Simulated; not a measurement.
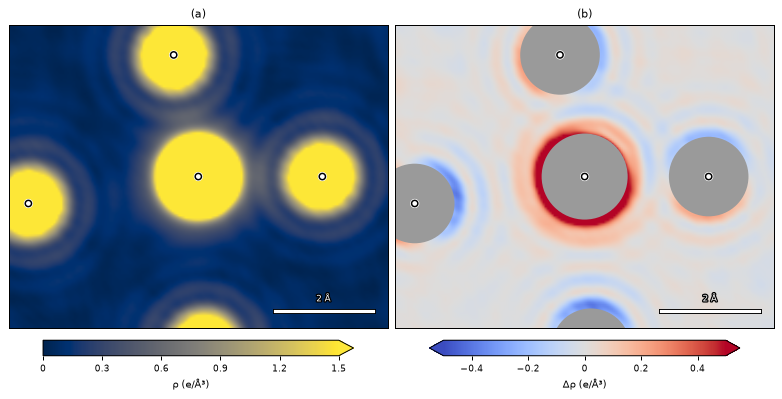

A point defect in Ge, in a 48-site supercell (relaxed): (a) valence pseudo-density and (b) its difference from the perfect crystal, on a plane through the defect site (centre) and two of its neighbours; periodic copies of the defect may show near the edges. Circles mark nuclei; grey discs cover the cores in (b).

Host space group P4_32_12; k mesh 2×2×2, Gaussian smearing of 0.05 eV; spin-polarised. The defect started at one place with small seeded moments; other sites and spin states weren't tried.

These are results of an electronic-structure code, DFT PBE, scalar-relativistic, plane waves, PAW, not measurements.

> Which defect is it: interstitial H, Au on a germanium site or interstitial Li?

Au on a germanium site: the site holds an atom whose density differs from that of its host twins. Counted by group (filled d shells left out), the cell holds 3 valence electrons fewer than the perfect one, and no moment. The electron count is odd, yet no moment remains: both spins share partly filled bands (by smearing, or filled at some k-points only), which isn't shown to be the ground state.

Run times: 3 timed runs behind this (inputs of 48 atoms) took 35 s to 11 min of wall time each, on 8 threads of Arm Neoverse N1. Launch command: `dft run input.yaml --threads 8 --pin off --max-ram 16384MiB --backend cpu --events-out ev --progress --plain --runs-dir out`. The machines were shared, and the program was a development build.
